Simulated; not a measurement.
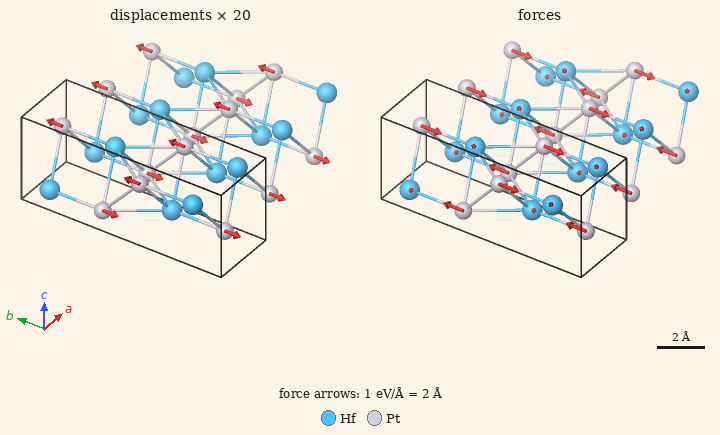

Left: a symmetric starting cell of HfPt, with red arrows for the displacements applied to it (without the part that the change of the cell carries along). Right: the displaced structure with the computed forces. Besides, the cell is strained by +1.3 % along a, +0.2 % along b, −0.5 % along c (volume +0.9 %). A ball-and-stick model of the conventional cell (2 times the calculation's cell), repeated 3 × 1 × 1 with one cell outlined, seen from a free direction. Lengths and directions refer to the drawn axes.

Theory: DFT PBE, scalar-relativistic, plane waves, PAW. (plane-wave cutoff 420 eV; k-point mesh 14 × 14 × 10; occupations gaussian; smearing width 0.1 eV; no spin polarisation)

Q: Describe the distortion and the response.

A: The Pt atoms are displaced by 0.04 Å relative to the cell. No relaxation follows. The starting cell wasn't computed here and needn't be at equilibrium, so pressure and forces aren't due to the change alone. The pressure is 3.3 GPa (not all of it need come from the change, since the unchanged cell can be under pressure at this level too). The principal stresses (compression positive) are 5.2 GPa along c, 2.6 GPa along b, 2.1 GPa along a. The largest forces, 0.53 eV/Å, act on 2 Pt atoms of the calculation's cell. The forces mostly point back along the displacements (cosine −0.96). Some distances before and after: Pt–Pt 2.870 → 2.808 Å, Hf–Pt 2.731 → 2.774 Å, Hf–Pt 2.957 → 2.941 Å, Hf–Pt 2.764 → 2.778 Å. The space group stays Cmcm (No. 63).

Run time: the PBE single point behind this (4 atoms in its input) took 1.9 min on one thread (processor not recorded). Command: `dft run input.yaml --threads 1 --pin off --max-ram 1331MiB --backend cpu --events-out ev --progress --plain --runs-dir out`. The program was a development build.
